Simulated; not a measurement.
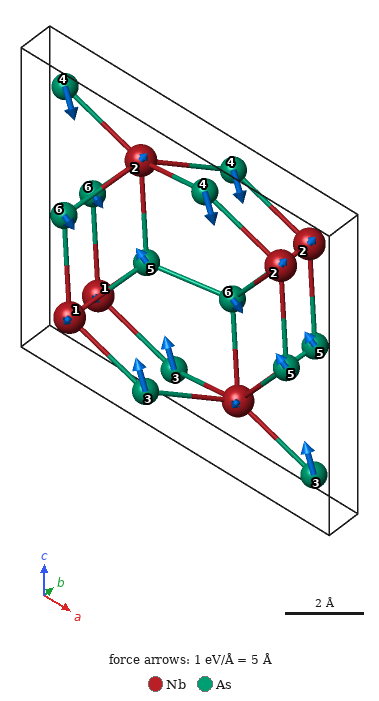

A changed version of crystalline NbAs2 (built on the measured structure type) at its r2SCAN-relaxed geometry, with the computed forces as blue arrows. The picture is a ball-and-stick view of the conventional cell (2 times the calculation's cell), seen slightly off an axis. Lengths and directions refer to the drawn axes.

Computed with DFT, PBE, plane waves, PAW. (plane-wave cutoff 420 eV; k-point mesh 8 × 8 × 4; occupations fermi dirac; smearing width 0.02 eV; no spin polarisation)

Q: Where do the forces point?

A: The cell is strained by −4.0 % along b and none across it (volume −4.0 %). The atoms were relaxed with r2SCAN under that strain, and this is a single point on that geometry. The energy rises by 22.3 meV per atom. Pressure: 1.5 GPa before, 6.8 GPa after. The principal stresses (compression positive) are 10.0 GPa along b, 6.0 GPa roughly along [3 0 2], 4.3 GPa along [−1 0 3]. The largest forces, 0.18 eV/Å, act on As3 and As4; on As3 it points along [−1 0 3]. Some distances before and after: As–Nb 2.670 → 2.634 Å, As–Nb 2.740 → 2.706 to 2.734 Å, As–Nb 2.712 → 2.681 Å, As–As 2.445 → 2.430 Å. The space group stays C2/m (No. 12).

Time and hardware: of two timed runs behind this (PBE single point; inputs of 6 atoms), the shorter needed 6.6 s of wall time and the longer 8.8 s, on 4 threads of Arm Neoverse V1. Launch command: `dft run input.yaml --threads 4 --pin off --max-ram 4608MiB --backend cpu --events-out ev --progress --plain --runs-dir out`. The hosts were shared with other jobs. The program was a development build.
